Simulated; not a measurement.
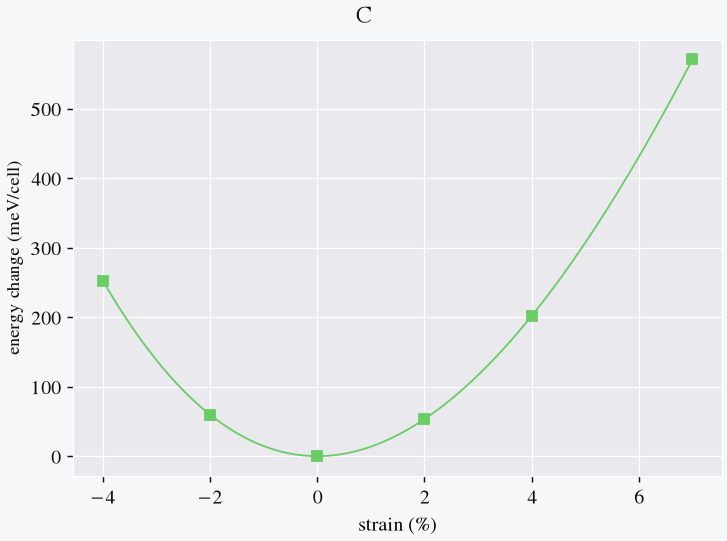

The plot gives the computed energy change against strain for C (a slab or sheet, periodic in two directions).

Structure:
```yaml
crystal:
  lattice:
    - [2.46570, 0.00000, 0.00000]
    - [-1.23290, 2.13540, 0.00000]
    - [0.00000, 0.00000, 26.00320]
  atoms:
    - { symbol: C, position: [0.66667, 0.33333, 0.50000] }
    - { symbol: C, position: [0.33333, 0.66667, 0.50000] }
```

Calculation: a free-standing sheet under strain in its plane, atoms relaxed at each strain, energy counts from the given unstrained cell, the sheet is isolated along c, plane waves with PAW datasets, Γ-centred k mesh. Level: PBE with D3(BJ), no spin polarisation.

```tsv
setting	value
wave cutoff	420 eV
k mesh	18×18×1
occupations	Gaussian
smearing width	0.1 eV
boundary	isolated
strain kind	biaxial
```

**Is the starting structure at a minimum along this coordinate?**

Yes: the energy rises on both sides of the starting structure, which is therefore a minimum along this path.

Limits of the calculation: the gap is small or closes, and spin-orbit coupling could change it; xc potential rough in thin density.

The computed values:

```json
{"strain (%)": "-4", "energy change (meV/cell)": "252"}
{"strain (%)": "-2", "energy change (meV/cell)": "60"}
{"strain (%)": "0", "energy change (meV/cell)": "0"}
{"strain (%)": "2", "energy change (meV/cell)": "53"}
{"strain (%)": "4", "energy change (meV/cell)": "202"}
{"strain (%)": "7", "energy change (meV/cell)": "571"}
```

Wall time of the runs with 2 atoms in the input: PBE+D3(BJ) relaxation (5 runs), 5.1 to 6.2 s each on one thread of Intel Xeon Platinum 8259CL (Skylake/Cascade Lake); PBE+D3(BJ) cell relaxation, 47 s on one thread of Intel Xeon at 2.5 GHz (Skylake/Cascade Lake). Launch command: `dft run input.yaml --threads 1 --pin off --max-ram 2560MiB --backend cpu --events-out ev --progress --plain --runs-dir out`. This isn't a like-for-like benchmark. The hosts were shared, and the program was a development build.
